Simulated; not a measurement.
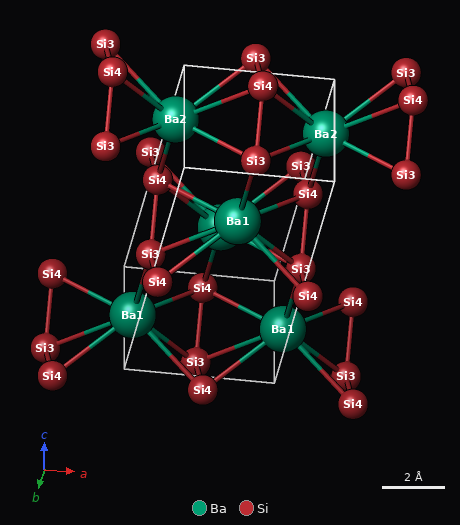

This is a symmetric starting cell of BaSi. Style: ball-and-stick. Shown: the conventional cell (2 times the calculation's cell), from a free direction. Lengths and directions refer to the drawn axes.

Level of theory: DFT PBEsol, scalar-relativistic, plane waves, PAW. (plane-wave cutoff 420 eV; k-point mesh 10 × 10 × 10; occupations gaussian; smearing width 0.1 eV; no spin polarisation)

Now this is done to it. All lengths are scaled by +1.6 % (volume +4.8 %), the atoms keeping their fractional coordinates. No relaxation follows. The starting cell wasn't computed here and needn't be at equilibrium, so the pressure needn't be due to the change alone.

The input:
```yaml
crystal:
  lattice:
    - [2.51451388, -5.98638156, 0.0]
    - [2.51451388, 5.98638156, 0.0]
    - [0.0, 0.0, 4.08233944]
  atoms:
    - { symbol: Ba, position: [0.142, 0.858, 0.25] }
    - { symbol: Ba, position: [0.858, 0.142, 0.75] }
    - { symbol: Si, position: [0.442, 0.558, 0.25] }
    - { symbol: Si, position: [0.558, 0.442, 0.75] }
basis:
  ecutwfc: 420
kpoints:
  mp_grid: { grid: [10, 10, 10] }
hamiltonian:
  xc: pbesol
scf:
  occupations: { method: gaussian, width: 0.1 }
output:
  forces: true
  stress: true
  eigenvalues: true
  populations: true
```

Command:
```bash
dft run input.yaml --threads 1 --pin off --max-ram 1331MiB --backend cpu --events-out ev --progress --plain --runs-dir out
```

**What is the effect?**

The pressure is −1.0 GPa (not all of it need come from the change, since the unchanged cell can be under pressure at this level too). The principal stresses (compression positive) are −0.6 GPa along c, −0.8 GPa along b, −1.5 GPa along a. The largest forces, 0.097 eV/Å, act on Ba1 and Ba2; on Ba2 it points along −b. Some distances before and after: Ba–Si 3.536 → 3.592 Å, Ba–Si 3.418 → 3.472 Å, Ba–Si 3.339 → 3.391 Å, Si–Si 2.431 → 2.469 Å. The space group stays Cmcm (No. 63).

The changed structure in the same view:

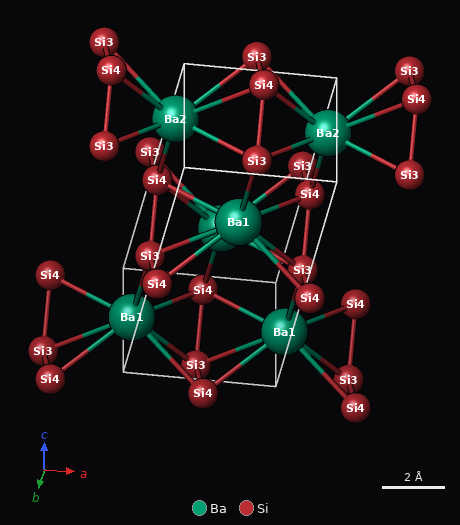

Run time: the PBEsol single point behind this (4 atoms in its input) took 33 s of wall time on one thread (processor not recorded). The program was a development build.
